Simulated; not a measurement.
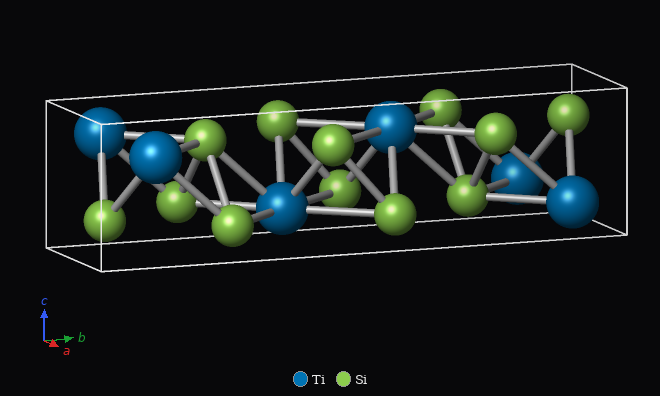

The figure gives a ball-and-stick picture of the atoms, viewed slightly off an axis. The conventional unit cell is drawn as a box.

Unit-cell dimensions: a = 3.546 Å, b = 13.571 Å, c = 3.579 Å, α = 90.00°, β = 90.00°, γ = 90.00°.

The bonds drawn are Si–Si up to 2.58 Å, Si–Ti up to 3.31 Å (cut-off distances).

Read off the composition.

Answer. TiSi2. The cell holds 4 Ti, 8 Si, counting shared atoms by their share.

Lattice type?

Answer. Base-centred orthorhombic.

Name the space group.

Answer. Cmcm (No. 63), with Ti on 4c, Si on 4c and Si on 4c.

Origin of the cell: a structure as deposited in the Crystallography Open Database, with elements exchanged, so it need not be a known form of the compound. Relaxation method: unnamed code, DFT PBE, scalar-relativistic, plane waves, PAW.

Timing: the PBE cell relaxation behind this (12 atoms in its input) took 82 s on 2 threads of AMD EPYC 7R43 (Zen 3), with a peak memory of 1 GiB. The host was shared, so the time is rough. The program was a development build.
